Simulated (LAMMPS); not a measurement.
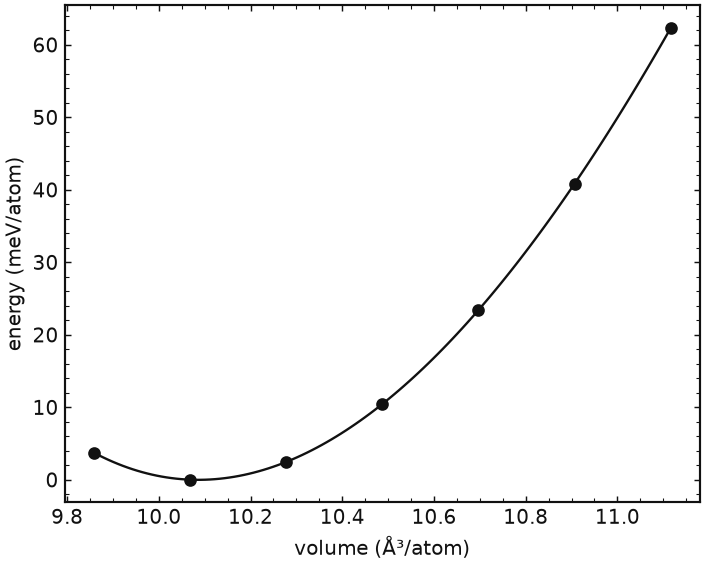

Plotted: energy against volume.

How it was computed, with LAMMPS 22 Jul 2025 update 4: interatomic potential or force field; energies at scaled volumes of the given cell, shape and fractions fixed unless a setting frees them, counted from the fit's minimum, third-order Birch-Murnaghan fit.

**For which of these solids was it computed?**
A. GaN, F-43m (No. 216)
B. SiC, P6_3mc (No. 186)
C. Cu, Fm-3m (No. 225)

B, SiC: energy from 0.02 meV/atom to 62.33 meV/atom, V0 10.09 Å³/atom, B0 224 GPa. The others give: Cu, energy from 0.00 meV/atom to 20.59 meV/atom, V0 11.81 Å³/atom, B0 142 GPa; GaN, energy from 0.23 meV/atom to 28.58 meV/atom, V0 11.38 Å³/atom, B0 208 GPa.

For SiC, limits of the calculation: shape and atomic fractions are frozen while scaling, which makes layered, chain and framework solids too stiff.

Timing: 3 timed runs behind this took 0.09 to 0.26 s of wall time each, on one thread of Arm Neoverse N1 or Arm Neoverse V1. Launch command: `lmp -in in.lammps -log none -nocite`. The hosts were shared with other jobs.
